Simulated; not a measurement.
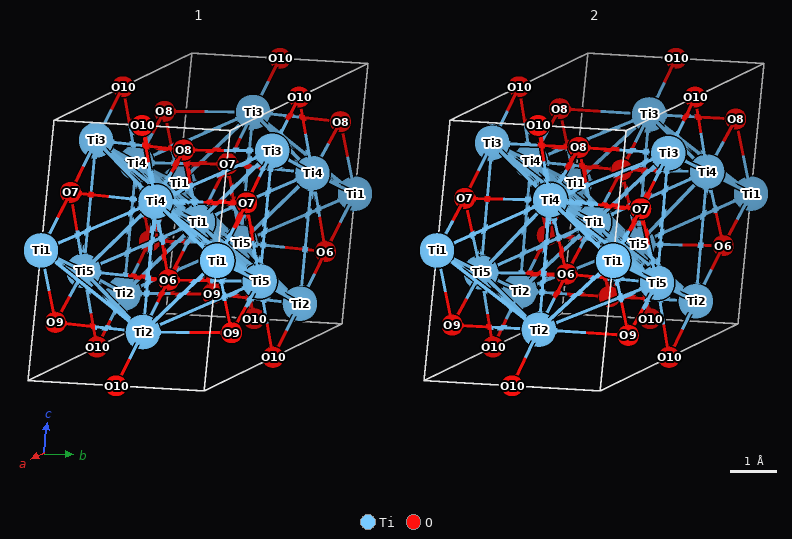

Two geometries of crystalline TiO (set up in C2/m), drawn at one scale. One is the start of a relaxation, the other its converged end. The picture is a ball-and-stick view of the conventional cell (2 times the calculation's cell), seen slightly off an axis. Lengths and directions refer to the drawn axes.

Computed with DFT PBE, scalar-relativistic, plane waves, PAW. Set-up: plane-wave cutoff 420 eV; k-point mesh 10 × 10 × 6; occupations gaussian; smearing width 0.1 eV; no spin polarisation; atoms relaxed in a fixed cell; force threshold 0.01 eV/Å; at most 40 steps.

Which one is relaxed?

Answer. Structure 2 is the relaxed one. Case: the database's cell, atoms relaxed. Over 5 accepted moves (6 points after the start) the energy falls by 49.4 meV per atom. Largest force component: 1.8 eV/Å at the start, 0.0065 eV/Å at the end. 1 step only repeated the SCF at the same geometry. The largest moves, 0.17 Å, are those of O6 and O7. O6 goes along [−1 0 2]. Largest moves by element: O 0.17 Å, Ti 0.10 Å. The cell doesn't change. Near-neighbour distances that change, for instance: Ti1–O6 2.229 → 2.068 Å, Ti2–O6 1.947 → 2.088 Å, Ti4–Ti5 2.991 → 3.121 Å, Ti2–Ti5 2.887 → 2.764 Å. Among the angles between lasting bonds that change: Ti1–O7–Ti5 88.6° → 95.8°, Ti3–O7–Ti5 92.6° → 86.4°, Ti4–O7–Ti5 91.1° → 95.1°. The space group stays C2/m (No. 12).

Timing: the PBE relaxation behind this (10 atoms in its input) took 2.1 min (wall time) on 2 threads of Intel Xeon Platinum 8488C (Sapphire Rapids), with a peak memory of 0.99 GiB. The command was `dft run input.yaml --threads 2 --pin off --max-ram 5120MiB --backend cpu --events-out ev --progress --plain --runs-dir out`. The host was shared with other jobs. The program was a development build.
